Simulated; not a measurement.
**Al: geometry relaxation**

System: Al (2 atoms in the cell).
Method: DFT PBEsol+D3(BJ), scalar-relativistic, plane waves, PAW, no spin polarisation.

The structure derives from a Materials Project entry. It belongs to a series of runs on one base structure; here: uniaxial strain along a, b, c and atoms relaxed: +2.0 %.

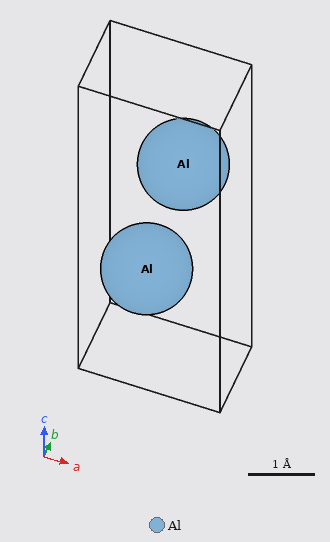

**Figure 1.** The starting structure (spheres-only view of the cell of the calculation, seen at an oblique angle). An atom can appear more than once, as a periodic image.

## Key numbers

```csv
quantity,value
outcome,converged
space group (tolerance 0.01 Å),Cmcm (63)
electrons treated,6
free energy,−1049.6881 eV
Fermi energy,8.352 eV
gap on the k-point mesh,none (metallic)
pressure,−0.56 GPa
final volume,31.55 Å³
largest force (length of the vector) at the end,under 0.001 eV/Å
final cell,"a = 2.846 Å, b = 2.796 Å, c = 4.607 Å, α = 90.00°, β = 90.00°, γ = 120.62°"
hardware,"1 thread of AMD EPYC (Zen 3), 32 GiB of memory available, shared host"
wall time,2 min
peak memory,0.94 GiB
```

## Input
```yaml
crystal:
  lattice:
    - [2.8460643716, 0.0, 0.0]
    - [-1.4230321858, 2.4043531631, 0.0]
    - [0.0, 0.0, 4.6246780812]
  atoms:
    - { symbol: Al, position: [0.6669348144, 0.3340714332, 0.75] }
    - { symbol: Al, position: [0.3330651856, 0.6659285668, 0.25] }
basis:
  ecutwfc: 420
kpoints:
  mp_grid: { grid: [24, 24, 12] }
hamiltonian:
  xc: pbesol
  dispersion: d3bj
scf:
  occupations: { method: gaussian, width: 0.1 }
output:
  forces: true
  stress: true
  eigenvalues: true
  write_density: true
  write_potential: true
  elf: true
  volumetric_format: npy
relax:
  adjacent_minimum: "off"
  f_tol: 0.008
  max_steps: 40
  cell: { stress_tol: 0.015, fix: [a, angles] }
```

Command:
```bash
dft run input.yaml --threads 1 --pin off --max-ram 2560MiB --backend cpu --events-out ev --progress --plain --runs-dir out
```

## Output
```
Engine: dft, x86_64-unknown-linux-gnu
Pseudopotentials: kind: paw
Pseudopotential: Al, paw, valence charge 3, recommended cutoff 420 eV (normal), Al.paw
Functional definition: PBEsol
  exchange = pbesol_x
  correlation = pbesol_c
Crystal: 2 atoms, lattice volume = 31.646 Å³
Basis set: ecut = 420 eV, 607 PW (Γ), exchange–correlation on 40×40×64 points (8 copies of the dense FFT grid, shifted against one another)
Bands: 7, of which v1, the nominal top of the filled ones, is band 3 counted from 1 (2 counted from 0)
Symmetry: 4 space group operations
Space group: P21/m (ITA 11), of the structure as read, at distance tolerance 3.2e-5 Å
k-points: 2030 of 6912
Non-local potential: Al, projectors of the file, l = 0: 2, l = 1: 2, l = 2: 1
PAW form: soft (Blöchl's): semilocal exchange-correlation on the pseudo side does not see the compensation charge
PAW frozen core: Al, regenerated for the run's functional, and the local potential with it (the file was generated under x = pbe(κ = 0.804, μ = 0.2195149727645171), c = pbe(β = 0.06672455060314922))
PAW one-centre angular grid: Al, 110 points (default); XC on 64 Gauss nodes
Initial density: superposition of atomic densities (neutral atoms: chi_scale 0, normalization atom), corrected by the library's trained network
Initial wavefunctions: pseudopotential atomic-orbital guess
Functional: x = pbesol(κ = 0.804, μ = 0.12345679012345678), c = pbesol(β = 0.046)
SCF iter   1: F=—  HF=-1049.688343 eV  |F-HF|=—  |Δ(HF+E_count)|=         —  Δρ=2.16e-3  dr2=1.71e-3  ethr=1.77e-3  ⟨swp⟩=5.2  Hψ=114512  notcnv=0
preconditioner: auto → none  [metal: Δε(μ)=0.006 eV  Ē_g=9.209 eV  σ=0.100 eV  W_gap=0.04  n_scr=2 (ndim 8)  ℏωp=16.2 eV  f_vac=0.000  D(μ)=0.79/eV (n_scr^D=2)  sad-step TF]
SCF iter   2: F=—  HF=-1049.688064 eV  |F-HF|=—  |Δ(HF+E_count)|=   2.79e-4  Δρ=1.32e-3  dr2=6.56e-4  ethr=2.86e-5  ⟨swp⟩=1.0  Hψ=30474  notcnv=0
SCF iter   3: F=—  HF=-1049.687848 eV  |F-HF|=—  |Δ(HF+E_count)|=   2.16e-4  Δρ=4.84e-5  dr2=4.21e-7  ethr=1.09e-5  ⟨swp⟩=1.8  Hψ=17758  notcnv=0
SCF iter   4: F=—  HF=-1049.687844 eV  |F-HF|=—  |Δ(HF+E_count)|=   3.57e-6  Δρ=7.77e-6  dr2=1.32e-8  ethr=7.01e-9  ⟨swp⟩=2.2  Hψ=19974  notcnv=0
iter 5 did not close the SCF: its close was put off for the readings that it lacked (scf_convergence_deferred on its scf_iter line)
SCF iter   5: F=-1049.687844 eV  HF=-1049.687844 eV  |F-HF|=2.25e-11  |Δ(HF+E_count)|=  1.36e-10  Δρ=9.19e-7  dr2=1.36e-10  ethr=2.19e-10  ⟨swp⟩=1.2  Hψ=15033  notcnv=0
SCF iter   6: F=-1049.687844 eV  HF=-1049.687844 eV  |F-HF|=1.14e-12  |Δ(HF+E_count)|=  1.30e-11  Δρ=6.52e-8  dr2=1.28e-12  ethr=2.26e-12  ⟨swp⟩=4.3  Hψ=60633  notcnv=0
SCF 1 converged in 6 iterations: F = -1049.687844 eV  dr2 = 1.28e-12
  greatest PAW one-centre occupation: 0.457 electrons in one spin orbital (limit 2), on the Al atom at site 1 (counted from 0), in its partial waves of l = 0
relax step   1: F+E_penalty+E_count = -1049.68784427 eV  Δ(F+E_penalty+E_count) = +0.000e0 eV  max|allowed force component| = 5.901e-3 eV/Å  Δτ_max = 0.0000 Å  P = -0.805 GPa  Ω = 31.646 Å³  fix = [a, alpha, beta, gamma]  reactions: a -1.826 GPa; gamma +0.019 GPa/rad  (6 SCF iters, accepted)
Crystal: 2 atoms, lattice volume = 31.549 Å³
Basis set: ecut = 420 eV, 603 PW (Γ), exchange–correlation on 40×40×64 points (8 copies of the dense FFT grid, shifted against one another)
Initial density: handed on by an earlier stage of this run
Initial wavefunctions: those handed on with the density
iter 1 solved again at ethr=3.36e-7 eV; its pass at ethr=3.10e-3 eV (dr2=2.02e-5 eV) is discarded
SCF iter   1: F=—  HF=-1049.688100 eV  |F-HF|=—  |Δ(HF+E_count)|=         —  Δρ=2.32e-4  dr2=2.02e-5  ethr=3.36e-7  ⟨swp⟩=2.4  Hψ=126634  notcnv=0
preconditioner: auto → none  [metal: Δε(μ)=0.003 eV  Ē_g=9.223 eV  σ=0.100 eV  W_gap=0.02  n_scr=2 (ndim 8)  ℏωp=16.2 eV  f_vac=0.000  D(μ)=0.79/eV (n_scr^D=2)]
SCF iter   2: F=—  HF=-1049.688092 eV  |F-HF|=—  |Δ(HF+E_count)|=   7.24e-6  Δρ=9.11e-5  dr2=3.02e-6  ethr=3.36e-7  ⟨swp⟩=1.0  Hψ=14211  notcnv=0
SCF iter   3: F=-1049.688091 eV  HF=-1049.688091 eV  |F-HF|=6.09e-9  |Δ(HF+E_count)|=   1.46e-6  Δρ=4.77e-6  dr2=5.65e-9  ethr=3.33e-9  ⟨swp⟩=5.9  Hψ=66815  notcnv=0
SCF 2 converged in 3 iterations: F = -1049.688091 eV  dr2 = 5.65e-9
relax step   2: F+E_penalty+E_count = -1049.68809089 eV  Δ(F+E_penalty+E_count) = -2.466e-4 eV  max|allowed force component| = 1.871e-3 eV/Å  Δτ_max = 0.0019 Å  P = -0.549 GPa  Ω = 31.549 Å³  energy of the carried Pulay correction = +3.799e-5 eV  fix = [a, alpha, beta, gamma]  reactions: a -1.644 GPa; gamma -0.030 GPa/rad  (3 SCF iters, dr2 threshold 2.00e-7 eV, accepted)
Crystal: 2 atoms, lattice volume = 31.547 Å³
iter 1 solved again at ethr=3.65e-8 eV; its pass at ethr=3.10e-3 eV (dr2=2.19e-6 eV) is discarded
SCF iter   1: F=—  HF=-1049.688103 eV  |F-HF|=—  |Δ(HF+E_count)|=         —  Δρ=7.75e-5  dr2=2.16e-6  ethr=3.65e-8  ⟨swp⟩=2.2  Hψ=125138  notcnv=0
preconditioner: auto → none  [metal: Δε(μ)=0.001 eV  Ē_g=9.222 eV  σ=0.100 eV  W_gap=0.01  n_scr=2 (ndim 8)  ℏωp=16.2 eV  f_vac=0.000  D(μ)=0.79/eV (n_scr^D=2)]
SCF iter   2: F=—  HF=-1049.688103 eV  |F-HF|=—  |Δ(HF+E_count)|=   4.46e-7  Δρ=3.03e-5  dr2=3.15e-7  ethr=3.61e-8  ⟨swp⟩=1.0  Hψ=14214  notcnv=0
SCF iter   3: F=-1049.688103 eV  HF=-1049.688103 eV  |F-HF|=1.18e-11  |Δ(HF+E_count)|=   9.16e-8  Δρ=1.90e-6  dr2=7.44e-10  ethr=2.29e-10  ⟨swp⟩=5.4  Hψ=63233  notcnv=0
SCF 3 converged in 3 iterations: F = -1049.688103 eV  dr2 = 7.44e-10
relax step   3: F+E_penalty+E_count = -1049.68810321 eV  Δ(F+E_penalty+E_count) = -1.232e-5 eV  max|allowed force component| = 1.085e-4 eV/Å  Δτ_max = 0.0007 Å  P = -0.543 GPa  Ω = 31.547 Å³  energy of the carried Pulay correction = +3.883e-5 eV  fix = [a, alpha, beta, gamma]  reactions: a -1.654 GPa; gamma -0.034 GPa/rad  (3 SCF iters, dr2 threshold 1.37e-8 eV, accepted)
Crystal: 2 atoms, lattice volume = 31.551 Å³
iter 1 solved again at ethr=6.35e-10 eV; its pass at ethr=3.10e-3 eV (dr2=3.81e-8 eV) is discarded
SCF iter   1: F=—  HF=-1049.688101 eV  |F-HF|=—  |Δ(HF+E_count)|=         —  Δρ=1.06e-5  dr2=3.89e-8  ethr=6.35e-10  ⟨swp⟩=2.4  Hψ=126739  notcnv=0
preconditioner: auto → none  [metal: Δε(μ)=0.005 eV  Ē_g=9.221 eV  σ=0.100 eV  W_gap=0.03  n_scr=2 (ndim 8)  ℏωp=16.2 eV  f_vac=0.000  D(μ)=0.79/eV (n_scr^D=2)]
SCF iter   2: F=—  HF=-1049.688102 eV  |F-HF|=—  |Δ(HF+E_count)|=   1.05e-6  Δρ=3.90e-6  dr2=4.68e-9  ethr=6.35e-10  ⟨swp⟩=2.0  Hψ=20376  notcnv=0
SCF iter   3: F=-1049.688102 eV  HF=-1049.688102 eV  |F-HF|=5.16e-11  |Δ(HF+E_count)|=   1.93e-9  Δρ=5.94e-7  dr2=1.00e-10  ethr=1.56e-11  ⟨swp⟩=5.6  Hψ=48099  notcnv=0
SCF 4 converged in 3 iterations: F = -1049.688102 eV  dr2 = 1.00e-10
relax step   4: F+E_penalty+E_count = -1049.68810183 eV  Δ(F+E_penalty+E_count) = +1.381e-6 eV  max|allowed force component| = 7.488e-6 eV/Å  Δτ_max = 0.0000 Å  P = -0.555 GPa  Ω = 31.551 Å³  energy of the carried Pulay correction = +3.717e-5 eV  fix = [a, alpha, beta, gamma]  reactions: a -1.665 GPa; gamma -0.033 GPa/rad  (3 SCF iters, dr2 threshold 9.36e-10 eV, accepted)
Initial wavefunctions: pseudopotential atomic-orbital guess (no wavefunctions were taken with the density)
iter 1 solved again at ethr=2.13e-9 eV; its pass at ethr=3.10e-3 eV (dr2=1.28e-7 eV) is discarded
SCF iter   1: F=—  HF=-1049.688065 eV  |F-HF|=—  |Δ(HF+E_count)|=         —  Δρ=4.65e-6  dr2=1.72e-9  ethr=2.13e-9  ⟨swp⟩=3.2  Hψ=159923  notcnv=0
SCF iter   2: F=—  HF=-1049.688066 eV  |F-HF|=—  |Δ(HF+E_count)|=   1.03e-6  Δρ=2.05e-6  dr2=3.14e-10  ethr=2.86e-11  ⟨swp⟩=2.3  Hψ=22089  notcnv=0
SCF iter   3: F=—  HF=-1049.688066 eV  |F-HF|=—  |Δ(HF+E_count)|=  6.84e-11  Δρ=1.19e-6  dr2=8.60e-11  ethr=5.23e-12  ⟨swp⟩=1.0  Hψ=14211  notcnv=0
SCF iter   4: F=—  HF=-1049.688066 eV  |F-HF|=—  |Δ(HF+E_count)|=  5.62e-11  Δρ=8.57e-8  dr2=2.33e-12  ethr=1.43e-12  ⟨swp⟩=1.9  Hψ=19803  notcnv=0
SCF iter   5: F=-1049.688066 eV  HF=-1049.688066 eV  |F-HF|=2.27e-13  |Δ(HF+E_count)|=  9.09e-13  Δρ=3.69e-8  dr2=3.66e-13  ethr=1.00e-12  ⟨swp⟩=4.1  Hψ=40548  notcnv=0
SCF 5 converged in 5 iterations: F = -1049.688066 eV  dr2 = 3.66e-13
relax step   5: F+E_penalty+E_count = -1049.68806587 eV  Δ(F+E_penalty+E_count) = +3.596e-5 eV  max|allowed force component| = 8.343e-6 eV/Å  Δτ_max = 0.0000 Å  P = -0.557 GPa  Ω = 31.551 Å³  fix = [a, alpha, beta, gamma]  reactions: a -1.666 GPa; gamma -0.033 GPa/rad  stress off target by 4.84e-3 GPa on what of the cell is left free  SCF on the basis re-selected at this cell (its energy is not comparable with the rows above)  (5 SCF iters)
```

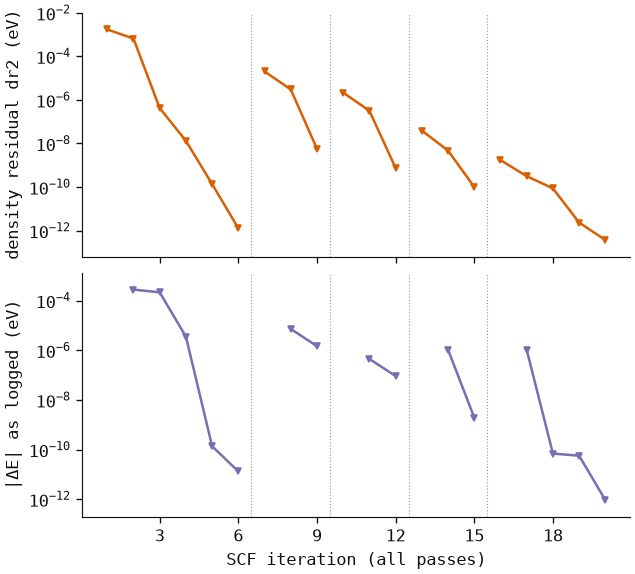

**Figure 2.** Convergence of the self-consistent field: density residual dr2 and size of the energy change against the SCF iteration. The dotted lines part the SCF passes of the relaxation: geometry steps, rejected trials and re-solves on a re-selected basis. The 5 passes take 3 to 6 iterations each, 20 in all.

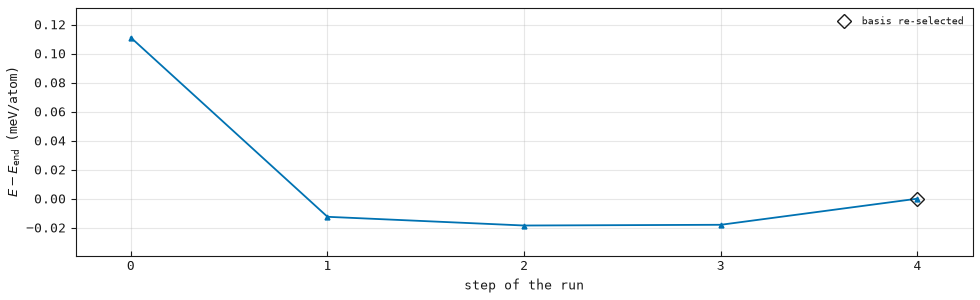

**Figure 3.** Progress of the relaxation, step by step (the first geometry is step 0 here and step 1 in the log). The atoms keep their places relative to the cell (all moves are under 0.005 Å). The energy falls by 0.1 meV per atom in 3 geometry steps. Largest force component: 0.0059 eV/Å at the start, under 0.0001 eV/Å at the end. Pressure: −0.81 GPa at the start and −0.56 GPa at the end. A last SCF at the same geometry on a re-selected plane-wave basis shifts the energy by +0.0 meV per atom.

```
basis re-selected at this cell: Δ(F+E_penalty+E_count) = +3.596e-5 eV, ΔP = -0.002 GPa vs the last step (what re-selecting the basis moved, of the pressure what is left beyond the Pulay correction that the steps carried, after the strain that the cell walked since its last selection, with what the two solves' SCF thresholds leave and, on support functions, any second-order correction that the steps lacked; it is no measure of the basis error at this ecutwfc). This SCF's stress stands 4.84e-3 GPa from its target on what of the cell is left free (relax.cell.stress_tol is 1.50e-2 GPa) and its largest allowed force component is 8.34e-6 eV/Å (relax.f_tol is 8.00e-3 eV/Å): within both
SCF converged after 5 iterations
Free energy (F): -1049.688066 eV
Harris-Foulkes:  -1049.688066 eV  (|F-HF|=2.27e-13)
Internal energy: -1049.684109 eV  (E = F + TS)
E sigma→0 (E₀):  -1049.686088 eV
Entropy (-TS):   -0.003957 eV (-1.978 meV/atom)
Fermi energy:    8.352017 eV
--- Per-component energies (eV) ---
  E_band       = 22.928650
  E_kinetic    = 46.987733
  E_local      = 20.895010  (includes V_loc(G=0)·N_el)
  E_nonlocal   = 21.051263
  E_hartree    = 0.213306
  E_xc         = -79.406737
  E_vxc        = -59.071578  (∫ρ·V_xc dr)
  E_paw        = -909.561305  (= ΣΔE_a)
  E_vpaw       = -7.360385  (= ΣTr[D̂ρ^β])
  E_aug_tail   = -0.000005  (compensation charges beyond the density's cutoff)
  E_ewald      = -149.236774
  E_disp       = -0.664879  (pairwise vdW)
  E_core_change = 0.038278  (= ΣΔE_core)
  E_smearing   = -0.003957  (= −TS)
  E_closure    = 0.000000  (closes the sum)
  Σ components = -1049.688066   (vs F -1049.688066, Δ=0.00e0)
--- Forces (eV/Å), atoms counted from 1 ---
  atom   1  Al    -0.00000164     0.00000834     0.00000000
  atom   2  Al     0.00000164    -0.00000834     0.00000000
  max |Σ_I F_I| component: 0.00e0 eV/Å
--- Stress (GPa, compression-positive) ---
       -1.680811       0.024448       0.000000
        0.024448       0.015247       0.000000
        0.000000       0.000000      -0.004844
  P = ⅓ Tr σ = -0.5568 GPa (-5.568 kbar)
--- Band table (eV; the first three rows and the last of 2030) ---
  k-point 0: bands = ["-3.0801", "3.5754", "3.8749", "19.0428", "19.2297", "19.5412", "19.8719"]
  k-point 1: bands = ["-3.0318", "2.6490", "4.8856", "19.0785", "19.2696", "19.5346", "19.9119"]
  k-point 2: bands = ["-2.8867", "1.6742", "6.1136", "18.3874", "19.1852", "19.3879", "19.7223"]
  k-point 2029: bands = ["4.2478", "4.2478", "5.0060", "5.0060", "15.8923", "15.8923", "16.0758"]
--- Relaxed structure (4 steps of the walk, 4 accepted, 1 SCFs on fresh bases) ---
  F+E_penalty+E_count = -1049.68806587 eV   max|allowed force component| = 8.343e-6 eV/Å   (the final SCF, on the basis selected at the relaxed cell)
  cell:  # Å, volume = 31.5507 Å³
    - [2.846064295255013, -0.0006592158652180184, 2.8432902090419634e-83]
    - [-1.4235890527230197, 2.4065655935102637, -5.826759620650448e-83]
    - [4.620170239106244e-83, -8.473063300589914e-83, 4.607080184762323]
  atoms:
    - { symbol: Al, position: [0.6675517613610691, 0.33515390913375287, 0.75] }
    - { symbol: Al, position: [0.3324482386389309, 0.664846090866247, 0.25] }
```

## Trajectory as extended XYZ (Å, eV, eV/Å), 5 frames, from step=1 to step=5
```
2
Lattice="2.8461 0.0000 0.0000 -1.4230 2.4044 0.0000 0.0000 0.0000 4.6247" Properties=species:S:1:pos:R:3:forces:R:3 step=1 energy=-1049.68784 pressure_GPa=-0.81
Al    1.4227    0.8032    3.4685    0.0007   0.0059   0.0000
Al    0.0003    1.6011    1.1562   -0.0007  -0.0059   0.0000
2
Lattice="2.8461 -0.0001 0.0000 -1.4231 2.4046 0.0000 0.0000 0.0000 4.6102" Properties=species:S:1:pos:R:3:forces:R:3 step=2 energy=-1049.68809 pressure_GPa=-0.55
Al    1.4229    0.8052    3.4576    0.0002   0.0019   0.0000
Al    0.0001    1.5993    1.1525   -0.0002  -0.0019   0.0000
2
Lattice="2.8461 -0.0006 0.0000 -1.4235 2.4062 0.0000 0.0000 0.0000 4.6071" Properties=species:S:1:pos:R:3:forces:R:3 step=3 energy=-1049.68810 pressure_GPa=-0.54
Al    1.4228    0.8061    3.4553    0.0000   0.0001   0.0000
Al   -0.0002    1.5996    1.1518    0.0000  -0.0001   0.0000
2
Lattice="2.8461 -0.0007 0.0000 -1.4236 2.4066 0.0000 0.0000 0.0000 4.6071" Properties=species:S:1:pos:R:3:forces:R:3 step=4 energy=-1049.68810 pressure_GPa=-0.55
Al    1.4228    0.8061    3.4553    0.0000   0.0000   0.0000
Al   -0.0003    1.5998    1.1518    0.0000   0.0000   0.0000
2
Lattice="2.8461 -0.0007 0.0000 -1.4236 2.4066 0.0000 0.0000 0.0000 4.6071" Properties=species:S:1:pos:R:3:forces:R:3 step=5 energy=-1049.68807 pressure_GPa=-0.56
Al    1.4228    0.8061    3.4553    0.0000   0.0000   0.0000
Al   -0.0003    1.5998    1.1518    0.0000   0.0000   0.0000
```

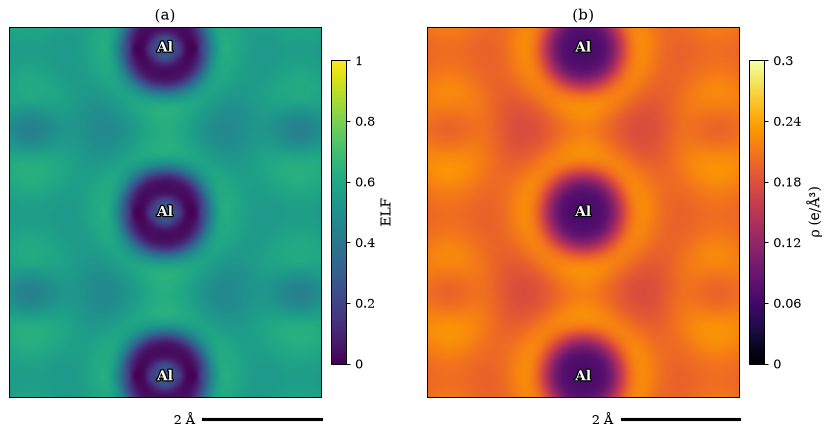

**Figure 4.** (a) ELF; (b) valence pseudo-density on the (11̄0) plane of the conventional cell. Atoms in the plane: Al. Al–Al (2.79 Å): ρ at the midpoint is about 0.22 e/Å³; the ELF peaks at about 0.65 between the atoms. Away from the nuclei the density in this plane falls to 0.18 e/Å³ at its lowest. In a PAW calculation such maps are meaningful between the atoms, not at the nuclei.

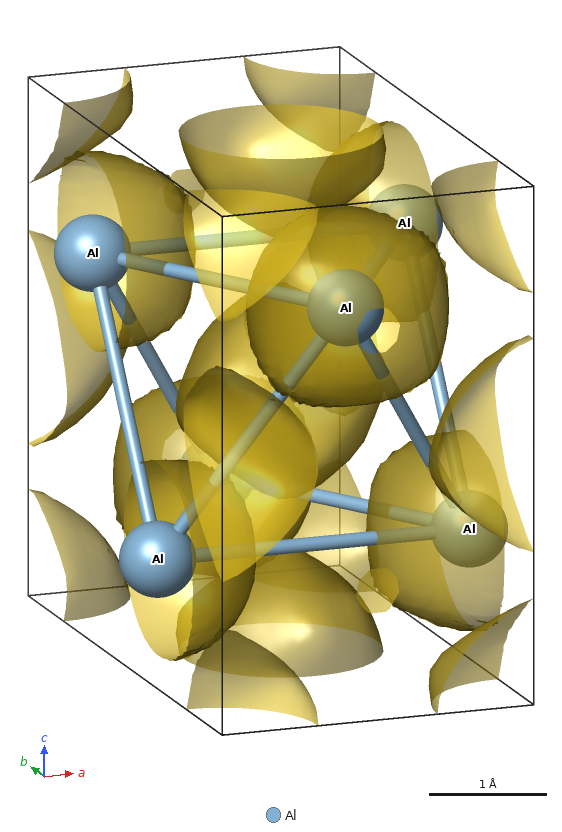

**Figure 5.** Isosurface of the electron localisation function at 0.5 (yellow), seen slightly off an axis. Only the valence region is drawn (cores and ρ < 0.01 e/Å³ removed). Sticks mark near contacts. The outline is the cell set on symmetry axes. Profiles from the grid: Al–Al (2.79 Å): the ELF peaks at about 0.65 between the atoms. Al–Al (2.85 Å): the ELF is about 0.60 at the midpoint, which marks metallic bonding.
